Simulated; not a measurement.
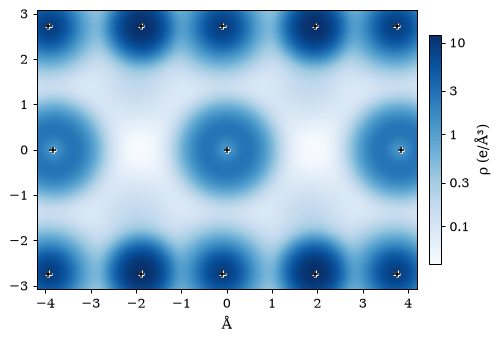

The valence pseudo-density on a plane through atoms (crosses mark nuclei in the plane).

The calculation used an electronic-structure code, DFT PBEsol, scalar-relativistic, plane waves, PAW.

Candidates:
A. SrTiO3, a = 3.84 Å, b = 3.89 Å, c = 3.84 Å, α = 90.00°, β = 90.00°, γ = 90.00°. Space group Pmm2; a point of a scan over the structure, not its minimum; changed on purpose from its base cell (mode 1 frozen in at -0.083 Å, equal normal strain along x and y -0.0133); not relaxed (largest force 0.6 eV/Å); computed pressure about 6 GPa in this cell; computed without spin polarisation; PAW files of the earlier set (soft_1).
B. InSb, a = 3.04 Å, b = 5.64 Å, c = 3.22 Å, α = 90.00°, β = 90.00°, γ = 90.00°. Space group Pmm2; a point of a scan over the structure, not its minimum; a structure from a database of computed crystals, not necessarily the ambient phase; changed on purpose from its base cell (shift of Sb2 along [0 0 1], its symmetry partners moved alike: -0.050 A in the relaxed cell; volume per atom at fixed shape 27.6540); PAW files of the earlier set (soft_1).

Which candidate gave the map?

Candidate A: SrTiO3 on the (11̄0) plane of the conventional cell, which holds Sr, Ti and O. Ti–O (1.80 Å): ρ at the midpoint is about 1.1 e/Å³. Ti–O (2.04 Å): the density is about 0.58 e/Å³ at the midpoint.

Run times: of two timed runs behind this (PBEsol single point; inputs of 2 to 5 atoms), the shorter took 32 s of wall time and the longer 36 s, on 2 threads of Arm Neoverse N1. Launch command: `dft run input.yaml --threads 2 --pin off --max-ram 4096MiB --backend cpu --events-out ev --progress --plain --runs-dir out`. The hosts were shared with other jobs. The program was a development build.
